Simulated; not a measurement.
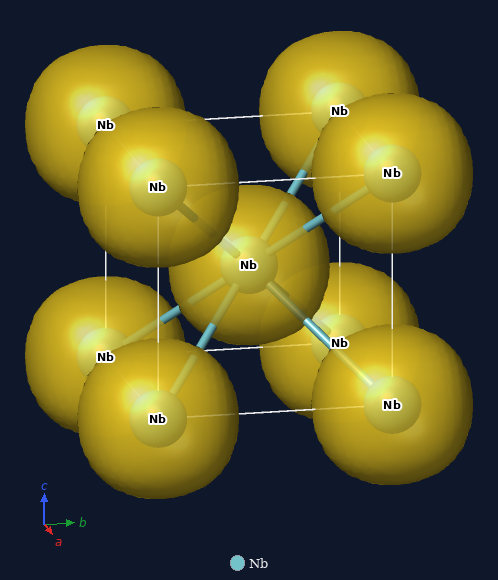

*Nb. Isosurface of the valence pseudo-density at 0.4 e/Å³ (yellow), seen slightly off an axis. Sticks mark near contacts.*

Space group Im-3m; a cell that goes back to a database of computed crystals (as listed there, or changed since), not necessarily the ambient phase; computed without spin polarisation.

Theory: DFT PBE, scalar-relativistic, plane waves, PAW.

In a PAW calculation such maps are meaningful between the atoms, not at the nuclei.

```
CELL_PARAMETERS angstrom
3.31115 0.00000 0.00000
0.00000 3.31115 0.00000
0.00000 0.00000 3.31115
ATOMIC_POSITIONS crystal
Nb 0.00000 0.00000 0.00000
Nb 0.50000 0.50000 0.50000
```

How is the density connected at this value?

Answer. At this value the density breaks into separate islands; it holds about 75 % of the electrons treated as valence (semicore included). It bridges none of the near contacts. It is pinched off along the shortest Nb–Nb (2.87 Å) contacts. On the grid the lowest density along these lines, outside the cores, is 0.28 e/Å³ (Nb–Nb, 2.87 Å).

Does the calculation make it a metal, or give it a gap?

Answer. It is metallic or semimetallic at this level of theory: no gap opens.

Timing: the PBE cell relaxation behind this took 9.7 s of wall time on one thread of Arm Neoverse V1, with a peak memory of 0.32 GiB. The command was `dft run input.yaml --threads 1 --pin off --max-ram 2560MiB --backend cpu --events-out ev --progress --plain --runs-dir out`. The host was shared with other jobs. The program was a development build.
